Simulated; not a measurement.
**Geometry relaxation, with input and output: Ga19P18 (charge +3) (part 1 of 4)**

Ga19P18 (defect cell, 37 atoms in the cell, total charge +3), computed with DFT PBE, scalar-relativistic, plane waves, PAW, no spin polarisation.

The structure derives from a Materials Project entry. It belongs to a series of runs on one base structure; here: Ga interstitial, charge +3, atoms relaxed at the host's cell.

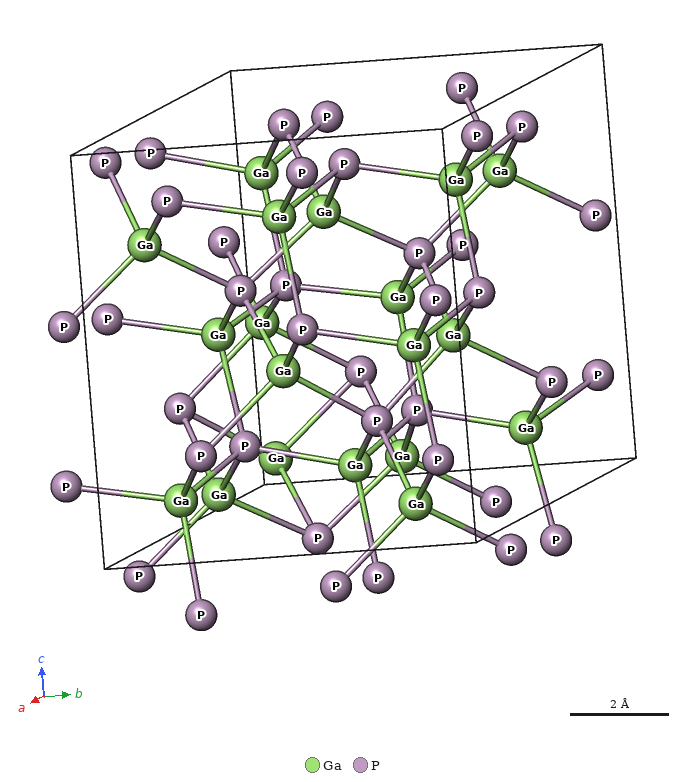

**Figure 1.** The starting structure (ball-and-stick view of the cell of the calculation, seen slightly off an axis; bonded neighbours outside the cell are drawn too). An atom can appear more than once, as a periodic image.

**Input file**
```yaml
crystal:
  lattice:
    - [-5.8216461943, 3.3611289974, 6.3938254169]
    - [0.0, -6.7222579948, 6.3938254169]
    - [5.8216461943, 3.3611289974, 6.3938254169]
  atoms:
    - { symbol: Ga, position: [0.3951342882, 0.714500743, 0.3957025507] }
    - { symbol: Ga, position: [0.7149100296, 0.3947541185, 0.3956630754] }
    - { symbol: Ga, position: [0.0550371608, 0.722793254, 0.7237100144] }
    - { symbol: Ga, position: [0.0537076689, 0.0532793705, 0.3993412423] }
    - { symbol: Ga, position: [0.3951003075, 0.3947415957, 0.7153960934] }
    - { symbol: Ga, position: [0.7231381723, 0.7227597636, 0.0555755405] }
    - { symbol: Ga, position: [0.7231560025, 0.0546589311, 0.7236908248] }
    - { symbol: Ga, position: [0.0536556075, 0.3983994966, 0.0542671266] }
    - { symbol: Ga, position: [0.3987802849, 0.0532790695, 0.0542685465] }
    - { symbol: Ga, position: [0.7779390257, 0.7775448573, 0.4460253676] }
    - { symbol: Ga, position: [0.1090876638, 0.4460607439, 0.4470046944] }
    - { symbol: Ga, position: [0.4454640079, 0.7775403753, 0.7784862436] }
    - { symbol: Ga, position: [0.4464586907, 0.1087144058, 0.4470039843] }
    - { symbol: Ga, position: [0.7779245534, 0.4450877081, 0.778490915] }
    - { symbol: Ga, position: [0.1144129714, 0.7620725056, 0.1121461783] }
    - { symbol: Ga, position: [0.1109847848, 0.1098264431, 0.7687849274] }
    - { symbol: Ga, position: [0.4464646914, 0.4460724487, 0.1096302349] }
    - { symbol: Ga, position: [0.7654089555, 0.1148883712, 0.1110248181] }
    - { symbol: P, position: [0.5143844071, 0.8462882959, 0.5149285448] }
    - { symbol: P, position: [0.8466602353, 0.5139916152, 0.5149349245] }
    - { symbol: P, position: [0.1816077467, 0.8490768507, 0.8478768358] }
    - { symbol: P, position: [0.1837985699, 0.1833996837, 0.5075642267] }
    - { symbol: P, position: [0.5143646484, 0.5139826172, 0.8471999706] }
    - { symbol: P, position: [0.846314913, 0.8478539749, 0.1786502732] }
    - { symbol: P, position: [0.84722399, 0.1806540675, 0.8464719223] }
    - { symbol: P, position: [0.1837996228, 0.5066294411, 0.1843420806] }
    - { symbol: P, position: [0.5070287585, 0.1834090638, 0.184344608] }
    - { symbol: P, position: [0.5699897551, 0.5696107337, 0.2342747499] }
    - { symbol: P, position: [0.8984461844, 0.237333003, 0.2373658906] }
    - { symbol: P, position: [0.2336844133, 0.5696308107, 0.570541932] }
    - { symbol: P, position: [0.2373942358, 0.8967554304, 0.2390353159] }
    - { symbol: P, position: [0.57000824, 0.2333427812, 0.570531554] }
    - { symbol: P, position: [0.9011011124, 0.571335639, 0.9016391968] }
    - { symbol: P, position: [0.9010918806, 0.9007115529, 0.5722628682] }
    - { symbol: P, position: [0.2342678538, 0.2355271106, 0.9029543117] }
    - { symbol: P, position: [0.5717123828, 0.9007233553, 0.9016369343] }
    - { symbol: Ga, position: [0.072999432, 0.0686438709, 0.0740566812] }
  host:
    lattice:
      - [3.8810974629, 0.0, 0.0]
      - [-1.9405487314, 3.3611289974, 0.0]
      - [0.0, 0.0, 6.3938254169]
    atoms:
      - { symbol: Ga, position: [0.6666666667, 0.3333333333, 0.4999503397] }
      - { symbol: Ga, position: [0.3333333333, 0.6666666667, -4.96603e-05] }
      - { symbol: P, position: [0.6666666667, 0.3333333333, 0.8740496603] }
      - { symbol: P, position: [0.3333333333, 0.6666666667, 0.3740496603] }
total_charge: 3
basis:
  ecutwfc: 420
  xc_grid: 2
kpoints:
  mp_grid: { grid: [2, 2, 2], shift: [0.5, 0.5, 0.5] }
hamiltonian:
  xc: pbe
scf:
  occupations: { method: gaussian, width: 0.01 }
output:
  forces: true
  stress: false
  eigenvalues: true
  charged_corrections:
    defect_position: [0.05952381, 0.05952381, 0.05952381]
    epsilon: [[12.1748, 0.0, 0.0], [0.0, 12.1748, 0.0], [0.0, 0.0, 12.9625]]
  write_density: true
  write_potential: true
  elf: true
  volumetric_format: npy
relax:
  adjacent_minimum: "off"
  f_tol: 0.025
  max_steps: 45
```

Run on 4 threads of AMD EPYC (Zen 3), 144 GiB of memory available, shared host.

Command:
```bash
dft run input.yaml --threads 4 --pin off --max-ram 10240MiB --backend cpu --events-out ev --progress --plain --runs-dir out
```

**The program's output**
```
Engine: dft, x86_64-unknown-linux-gnu
Pseudopotentials: kind: paw
Pseudopotential: Ga, paw, valence charge 13, recommended cutoff 420 eV (normal), Ga.paw
Pseudopotential: P, paw, valence charge 5, recommended cutoff 420 eV (normal), P.paw
Functional definition: PBE
  parameter kappa = 0.804
  parameter beta = 0.06672455060314922
  exchange = pbe_x(kappa = kappa, mu = beta*pi^2/3)
  correlation = pbe_c(beta = beta)
Crystal: 37 atoms, lattice volume = 750.660 Å³
Basis set: ecut = 420 eV, 14733 PW (Γ), exchange–correlation on 128×128×128 points (8 copies of the dense FFT grid, shifted against one another)
Bands: 204, of which v1, the nominal top of the filled ones, is band 167 counted from 1 (166 counted from 0)
Symmetry: 1 space group operations
Space group: P1 (ITA 1), of the structure as read, at distance tolerance 9.1e-5 Å
k-points: 4 of 8 (time reversal used)
Non-local potential: Ga, projectors of the file, l = 0: 2, l = 1: 2, l = 2: 3, l = 3: 1
Non-local potential: P, projectors of the file, l = 0: 2, l = 1: 2, l = 2: 2
PAW form: soft (Blöchl's): semilocal exchange-correlation on the pseudo side does not see the compensation charge
PAW one-centre angular grid: Ga, 590 points (default); XC on 64 Gauss nodes
PAW one-centre angular grid: P, 110 points (default); XC on 64 Gauss nodes
Initial density: superposition of atomic densities (neutral atoms scaled as one to the charged cell's electrons: chi_scale 0, normalization atom), corrected by the library's trained network
Initial wavefunctions: pseudopotential atomic-orbital guess
Functional: x = pbe(κ = 0.804, μ = 0.2195149727645171), c = pbe(β = 0.06672455060314922)
SCF iter   1: F=—  HF=-85516.674813 eV  |F-HF|=—  |Δ(HF+E_count)|=         —  Δρ=3.24e-2  dr2=5.47e0  ethr=1.77e-3  ⟨swp⟩=7.8  Hψ=3405  notcnv=0
preconditioner: auto → LDOS  [insulator: Δε(μ)=0.024 eV  Ē_g=14.731 eV  σ=0.010 eV  W_gap=0.91  n_scr=196 (ndim 8)  ℏωp=24.8 eV  f_vac=0.024  D(μ)=13.07/eV (n_scr^D=80)  ε∞_Penn≈3.8  β→1.0]
SCF iter   2: F=—  HF=-85516.791515 eV  |F-HF|=—  |Δ(HF+E_count)|=   1.17e-1  Δρ=2.69e-2  dr2=3.71e0  ethr=1.64e-3  ⟨swp⟩=3.0  Hψ=1665  notcnv=0  defer=119
SCF iter   3: F=—  HF=-85514.243024 eV  |F-HF|=—  |Δ(HF+E_count)|=    2.55e0  Δρ=2.43e-3  dr2=5.22e-2  ethr=1.11e-3  ⟨swp⟩=3.0  Hψ=1422  notcnv=0  defer=119
SCF iter   4: F=—  HF=-85514.236219 eV  |F-HF|=—  |Δ(HF+E_count)|=   6.81e-3  Δρ=1.14e-3  dr2=1.28e-2  ethr=1.56e-5  ⟨swp⟩=3.0  Hψ=1421  notcnv=0  defer=119
SCF iter   5: F=—  HF=-85514.241162 eV  |F-HF|=—  |Δ(HF+E_count)|=   4.94e-3  Δρ=5.96e-4  dr2=6.40e-3  ethr=3.82e-6  ⟨swp⟩=2.2  Hψ=1514  notcnv=0  defer=119
SCF iter   6: F=—  HF=-85514.239490 eV  |F-HF|=—  |Δ(HF+E_count)|=   1.67e-3  Δρ=2.36e-4  dr2=1.70e-3  ethr=1.92e-6  ⟨swp⟩=2.0  Hψ=1394  notcnv=0  defer=119
SCF iter   7: F=—  HF=-85514.239384 eV  |F-HF|=—  |Δ(HF+E_count)|=   1.06e-4  Δρ=1.73e-4  dr2=8.52e-4  ethr=5.10e-7  ⟨swp⟩=2.0  Hψ=1365  notcnv=0  defer=119
SCF iter   8: F=—  HF=-85514.239207 eV  |F-HF|=—  |Δ(HF+E_count)|=   1.76e-4  Δρ=1.16e-4  dr2=2.02e-4  ethr=2.55e-7  ⟨swp⟩=2.0  Hψ=1366  notcnv=0  defer=119
SCF iter   9: F=—  HF=-85514.239164 eV  |F-HF|=—  |Δ(HF+E_count)|=   4.39e-5  Δρ=5.85e-5  dr2=4.42e-5  ethr=6.05e-8  ⟨swp⟩=2.0  Hψ=1366  notcnv=0  defer=119
SCF iter  10: F=-85514.239155 eV  HF=-85514.239164 eV  |F-HF|=8.52e-6  |Δ(HF+E_count)|=   3.64e-8  Δρ=2.48e-5  dr2=1.01e-5  ethr=4.68e-9  ⟨swp⟩=20.8  Hψ=8991  notcnv=0
SCF 1 converged in 10 iterations: F = -85514.239155 eV  dr2 = 1.01e-5
  greatest PAW one-centre occupation: 0.995 electrons in one spin orbital (limit 2), on the Ga atom at site 36 (counted from 0), in its partial waves of l = 2
relax step   1: F+E_penalty+E_count = -85514.23915499 eV  Δ(F+E_penalty+E_count) = +0.000e0 eV  max|allowed force component| = 4.491e-1 eV/Å  Δτ_max = 0.0000 Å  (10 SCF iters, dr2 threshold 1.56e-5 eV, accepted)
Initial density: handed on by an earlier stage of this run
Initial wavefunctions: those handed on with the density
iter 1 solved again at ethr=4.83e-6 eV; its pass at ethr=3.10e-3 eV (dr2=1.61e-2 eV) is discarded
SCF iter   1: F=—  HF=-85514.294923 eV  |F-HF|=—  |Δ(HF+E_count)|=         —  Δρ=2.24e-3  dr2=1.70e-2  ethr=4.83e-6  ⟨swp⟩=3.0  Hψ=2279  notcnv=0  defer=119
preconditioner: auto → LDOS  [insulator: Δε(μ)=0.011 eV  Ē_g=13.796 eV  σ=0.010 eV  W_gap=0.58  n_scr=196 (ndim 8)  ℏωp=24.8 eV  f_vac=0.029  D(μ)=40.70/eV (n_scr^D=384)  ε∞_Penn≈4.2  β→1.0]
SCF iter   2: F=—  HF=-85514.293041 eV  |F-HF|=—  |Δ(HF+E_count)|=   1.88e-3  Δρ=7.55e-4  dr2=7.21e-3  ethr=4.83e-6  ⟨swp⟩=3.0  Hψ=1422  notcnv=0  defer=119
SCF iter   3: F=—  HF=-85514.291607 eV  |F-HF|=—  |Δ(HF+E_count)|=   1.43e-3  Δρ=1.86e-4  dr2=6.94e-4  ethr=2.16e-6  ⟨swp⟩=2.8  Hψ=1414  notcnv=0  defer=119
SCF iter   4: F=—  HF=-85514.291512 eV  |F-HF|=—  |Δ(HF+E_count)|=   9.50e-5  Δρ=9.18e-5  dr2=1.73e-4  ethr=2.08e-7  ⟨swp⟩=2.2  Hψ=1367  notcnv=0  defer=119
SCF iter   5: F=—  HF=-85514.291497 eV  |F-HF|=—  |Δ(HF+E_count)|=   1.54e-5  Δρ=6.33e-5  dr2=9.90e-5  ethr=5.17e-8  ⟨swp⟩=2.0  Hψ=1365  notcnv=0  defer=119
SCF iter   6: F=—  HF=-85514.291483 eV  |F-HF|=—  |Δ(HF+E_count)|=   1.44e-5  Δρ=4.17e-5  dr2=4.37e-5  ethr=2.96e-8  ⟨swp⟩=2.0  Hψ=1366  notcnv=0  defer=119
SCF iter   7: F=-85514.291466 eV  HF=-85514.291472 eV  |F-HF|=6.43e-6  |Δ(HF+E_count)|=   1.02e-5  Δρ=2.09e-5  dr2=8.09e-6  ethr=3.77e-9  ⟨swp⟩=18.2  Hψ=7505  notcnv=0
SCF 2 converged in 7 iterations: F = -85514.291466 eV  dr2 = 8.09e-6
relax step   2: F+E_penalty+E_count = -85514.29146592 eV  Δ(F+E_penalty+E_count) = -5.231e-2 eV  max|allowed force component| = 1.642e-1 eV/Å  Δτ_max = 0.0322 Å  (7 SCF iters, dr2 threshold 1.26e-5 eV, accepted)
SCF iter   1: F=—  HF=-85514.323991 eV  |F-HF|=—  |Δ(HF+E_count)|=         —  Δρ=4.46e-3  dr2=6.01e-2  ethr=1.38e-4  ⟨swp⟩=4.2  Hψ=1771  notcnv=0  defer=119
preconditioner: auto → LDOS  [insulator: Δε(μ)=0.019 eV  Ē_g=13.806 eV  σ=0.010 eV  W_gap=0.82  n_scr=196 (ndim 8)  ℏωp=24.8 eV  f_vac=0.029  D(μ)=23.07/eV (n_scr^D=178)  ε∞_Penn≈4.2  β→1.0]
SCF iter   2: F=—  HF=-85514.319901 eV  |F-HF|=—  |Δ(HF+E_count)|=   4.09e-3  Δρ=1.76e-3  dr2=4.28e-2  ethr=1.80e-5  ⟨swp⟩=4.0  Hψ=1825  notcnv=0  defer=119
SCF iter   3: F=—  HF=-85514.306734 eV  |F-HF|=—  |Δ(HF+E_count)|=   1.32e-2  Δρ=3.47e-4  dr2=1.48e-3  ethr=1.28e-5  ⟨swp⟩=3.2  Hψ=1423  notcnv=0  defer=119
SCF iter   4: F=—  HF=-85514.307046 eV  |F-HF|=—  |Δ(HF+E_count)|=   3.12e-4  Δρ=1.42e-4  dr2=3.38e-4  ethr=4.44e-7  ⟨swp⟩=2.5  Hψ=1485  notcnv=0  defer=119
SCF iter   5: F=—  HF=-85514.307006 eV  |F-HF|=—  |Δ(HF+E_count)|=   3.99e-5  Δρ=8.72e-5  dr2=1.73e-4  ethr=1.01e-7  ⟨swp⟩=2.0  Hψ=1395  notcnv=0  defer=119
SCF iter   6: F=—  HF=-85514.306979 eV  |F-HF|=—  |Δ(HF+E_count)|=   2.71e-5  Δρ=5.34e-5  dr2=7.73e-5  ethr=5.17e-8  ⟨swp⟩=2.0  Hψ=1366  notcnv=0  defer=119
SCF iter   7: F=—  HF=-85514.306962 eV  |F-HF|=—  |Δ(HF+E_count)|=   1.70e-5  Δρ=2.50e-5  dr2=1.48e-5  ethr=2.31e-8  ⟨swp⟩=2.0  Hψ=1365  notcnv=0  defer=119
SCF iter   8: F=—  HF=-85514.306958 eV  |F-HF|=—  |Δ(HF+E_count)|=   3.26e-6  Δρ=1.01e-5  dr2=2.09e-6  ethr=4.44e-9  ⟨swp⟩=2.0  Hψ=1366  notcnv=0  defer=119
SCF iter   9: F=-85514.306958 eV  HF=-85514.306958 eV  |F-HF|=5.45e-7  |Δ(HF+E_count)|=   3.31e-7  Δρ=4.94e-6  dr2=6.34e-7  ethr=5.05e-10  ⟨swp⟩=18.8  Hψ=7582  notcnv=0
SCF 3 converged in 9 iterations: F = -85514.306958 eV  dr2 = 6.34e-7
relax step   3: F+E_penalty+E_count = -85514.30695755 eV  Δ(F+E_penalty+E_count) = -1.549e-2 eV  max|allowed force component| = 7.664e-2 eV/Å  Δτ_max = 0.1002 Å  (9 SCF iters, dr2 threshold 1.69e-6 eV, accepted)
SCF iter   1: F=—  HF=-85514.310842 eV  |F-HF|=—  |Δ(HF+E_count)|=         —  Δρ=2.35e-3  dr2=1.25e-2  ethr=5.86e-5  ⟨swp⟩=4.0  Hψ=1345  notcnv=0  defer=119
preconditioner: auto → LDOS  [insulator: Δε(μ)=0.012 eV  Ē_g=13.801 eV  σ=0.010 eV  W_gap=0.62  n_scr=196 (ndim 8)  ℏωp=24.8 eV  f_vac=0.029  D(μ)=38.66/eV (n_scr^D=372)  ε∞_Penn≈4.2  β→1.0]
SCF iter   2: F=—  HF=-85514.309407 eV  |F-HF|=—  |Δ(HF+E_count)|=   1.43e-3  Δρ=6.35e-4  dr2=3.70e-3  ethr=3.73e-6  ⟨swp⟩=2.8  Hψ=1646  notcnv=0  defer=119
SCF iter   3: F=—  HF=-85514.308335 eV  |F-HF|=—  |Δ(HF+E_count)|=   1.07e-3  Δρ=1.62e-4  dr2=5.17e-4  ethr=1.11e-6  ⟨swp⟩=2.0  Hψ=1394  notcnv=0  defer=119
SCF iter   4: F=—  HF=-85514.308697 eV  |F-HF|=—  |Δ(HF+E_count)|=   3.62e-4  Δρ=5.60e-5  dr2=6.17e-5  ethr=1.55e-7  ⟨swp⟩=3.0  Hψ=1626  notcnv=0  defer=119
SCF iter   5: F=—  HF=-85514.308691 eV  |F-HF|=—  |Δ(HF+E_count)|=   5.56e-6  Δρ=3.39e-5  dr2=2.83e-5  ethr=1.85e-8  ⟨swp⟩=2.0  Hψ=1366  notcnv=0  defer=119
SCF iter   6: F=—  HF=-85514.308688 eV  |F-HF|=—  |Δ(HF+E_count)|=   2.97e-6  Δρ=2.35e-5  dr2=1.28e-5  ethr=8.46e-9  ⟨swp⟩=2.0  Hψ=1365  notcnv=0  defer=119
SCF iter   7: F=—  HF=-85514.308685 eV  |F-HF|=—  |Δ(HF+E_count)|=   2.93e-6  Δρ=1.09e-5  dr2=2.54e-6  ethr=3.84e-9  ⟨swp⟩=2.0  Hψ=1365  notcnv=0  defer=119
SCF iter   8: F=-85514.308684 eV  HF=-85514.308685 eV  |F-HF|=1.80e-7  |Δ(HF+E_count)|=   6.09e-7  Δρ=4.22e-6  dr2=2.69e-7  ethr=2.35e-10  ⟨swp⟩=18.8  Hψ=7958  notcnv=0
SCF 4 converged in 8 iterations: F = -85514.308684 eV  dr2 = 2.69e-7
relax step   4: F+E_penalty+E_count = -85514.30868439 eV  Δ(F+E_penalty+E_count) = -1.727e-3 eV  max|allowed force component| = 6.331e-2 eV/Å  Δτ_max = 0.0253 Å  (8 SCF iters, dr2 threshold 7.85e-7 eV, accepted)
SCF iter   1: F=—  HF=-85514.310242 eV  |F-HF|=—  |Δ(HF+E_count)|=         —  Δρ=1.05e-3  dr2=2.82e-3  ethr=6.39e-6  ⟨swp⟩=4.0  Hψ=1708  notcnv=0  defer=119
preconditioner: auto → LDOS  [insulator: Δε(μ)=0.018 eV  Ē_g=13.797 eV  σ=0.010 eV  W_gap=0.80  n_scr=196 (ndim 8)  ℏωp=24.8 eV  f_vac=0.029  D(μ)=24.87/eV (n_scr^D=196)  ε∞_Penn≈4.2  β→1.0]
SCF iter   2: F=—  HF=-85514.309972 eV  |F-HF|=—  |Δ(HF+E_count)|=   2.70e-4  Δρ=3.43e-4  dr2=1.30e-3  ethr=8.45e-7  ⟨swp⟩=2.0  Hψ=1617  notcnv=0  defer=119
SCF iter   3: F=—  HF=-85514.309562 eV  |F-HF|=—  |Δ(HF+E_count)|=   4.10e-4  Δρ=7.58e-5  dr2=8.70e-5  ethr=3.89e-7  ⟨swp⟩=2.0  Hψ=1346  notcnv=0  defer=119
SCF iter   4: F=—  HF=-85514.310008 eV  |F-HF|=—  |Δ(HF+E_count)|=   4.47e-4  Δρ=2.16e-5  dr2=9.36e-6  ethr=2.61e-8  ⟨swp⟩=3.0  Hψ=1524  notcnv=0  defer=119
SCF iter   5: F=—  HF=-85514.310007 eV  |F-HF|=—  |Δ(HF+E_count)|=   1.16e-6  Δρ=1.22e-5  dr2=2.90e-6  ethr=2.80e-9  ⟨swp⟩=2.0  Hψ=1366  notcnv=0  defer=119
SCF iter   6: F=—  HF=-85514.310007 eV  |F-HF|=—  |Δ(HF+E_count)|=   4.04e-7  Δρ=6.96e-6  dr2=1.18e-6  ethr=8.68e-10  ⟨swp⟩=2.0  Hψ=1365  notcnv=0  defer=119
SCF iter   7: F=-85514.310006 eV  HF=-85514.310007 eV  |F-HF|=2.24e-7  |Δ(HF+E_count)|=   2.40e-7  Δρ=3.15e-6  dr2=2.30e-7  ethr=2.61e-10  ⟨swp⟩=17.0  Hψ=7073  notcnv=0
SCF 5 converged in 7 iterations: F = -85514.310006 eV  dr2 = 2.30e-7
  Residual-converged pass: ⟨swp⟩=1.0  Hψ=832  notcnv=0  max |occ|·‖R‖ = 7.0e-9 eV (tolerance 1.0e-8 eV)  dr2=2.30e-7  dr2_onsite=2.98e-8  max |Δocc| = 5.1e-14
relax step   5: F+E_penalty+E_count = -85514.31000638 eV  Δ(F+E_penalty+E_count) = -1.322e-3 eV  max|allowed force component| = 1.995e-2 eV/Å  Δτ_max = 0.0130 Å  (7 SCF iters, dr2 threshold 8.73e-7 eV, accepted)
iter 1 solved again at ethr=6.85e-11 eV; its pass at ethr=3.10e-3 eV (dr2=2.29e-7 eV) is discarded
SCF iter   1: F=—  HF=-85514.309964 eV  |F-HF|=—  |Δ(HF+E_count)|=         —  Δρ=3.16e-6  dr2=2.29e-7  ethr=6.85e-11  ⟨swp⟩=1.0  Hψ=1912  notcnv=0
preconditioner: auto → LDOS  [insulator: Δε(μ)=0.016 eV  Ē_g=13.796 eV  σ=0.010 eV  W_gap=0.76  n_scr=196 (ndim 8)  ℏωp=24.8 eV  f_vac=0.029  D(μ)=28.70/eV (n_scr^D=226)  ε∞_Penn≈4.2  β→1.0]
SCF iter   2: F=—  HF=-85514.310007 eV  |F-HF|=—  |Δ(HF+E_count)|=   4.25e-5  Δρ=3.00e-6  dr2=1.11e-7  ethr=6.85e-11  ⟨swp⟩=2.0  Hψ=1365  notcnv=0
SCF iter   3: F=-85514.310007 eV  HF=-85514.310007 eV  |F-HF|=5.58e-8  |Δ(HF+E_count)|=   3.25e-8  Δρ=1.54e-6  dr2=5.41e-8  ethr=2.99e-11  ⟨swp⟩=9.0  Hψ=6181  notcnv=0
SCF 6 converged in 3 iterations: F = -85514.310007 eV  dr2 = 5.41e-8
relax step   6: F+E_penalty+E_count = -85514.31000651 eV  Δ(F+E_penalty+E_count) = -1.245e-7 eV  max|allowed force component| = 1.999e-2 eV/Å  Δτ_max = 0.0000 Å  (3 SCF iters, accepted)
```

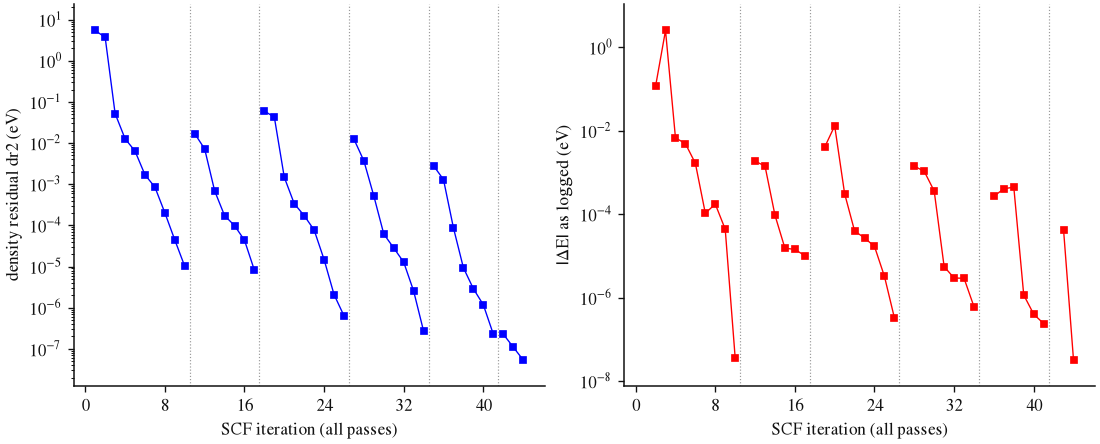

**Figure 2.** Convergence of the self-consistent field: density residual dr2 and size of the energy change against the SCF iteration. The dotted lines part the SCF passes of the relaxation: geometry steps, rejected trials and re-solves on a re-selected basis. The 6 passes take 3 to 10 iterations each, 44 in all.

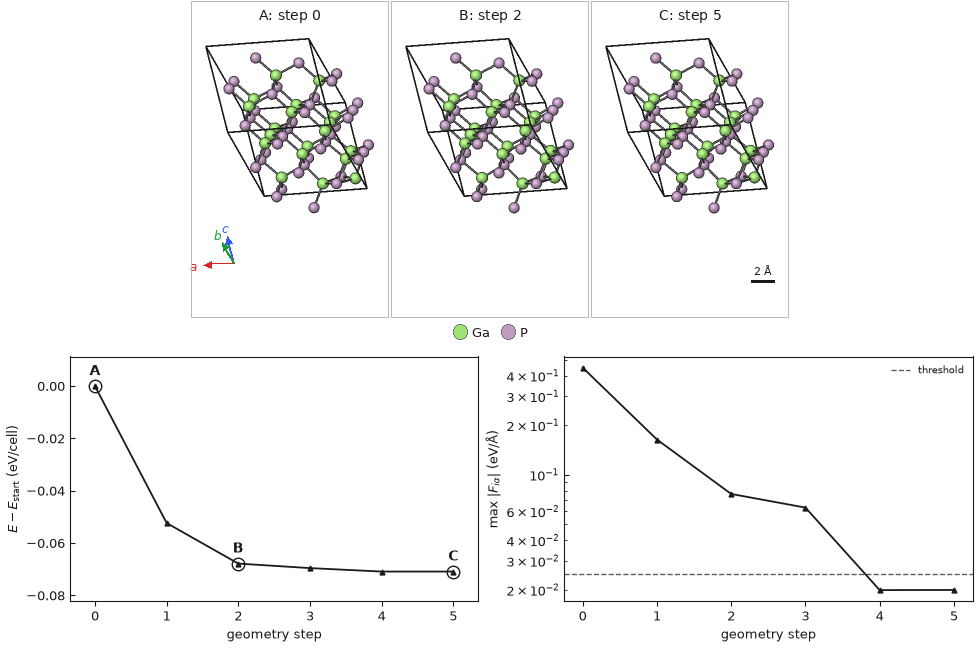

**Figure 3.** Frames of the relaxation (ball-and-stick view of the cell of the calculation, with bonded neighbours outside it, seen at an oblique angle) above the curves, on which the letters mark them (the first geometry is step 0 here and step 1 in the log).

Time and hardware: the PBE relaxation behind this (37 atoms in its input) took 3.3 min (wall time) on 4 threads of AMD EPYC 7R43 (Zen 3). The machine was shared, so the time is rough. The program was a development build.
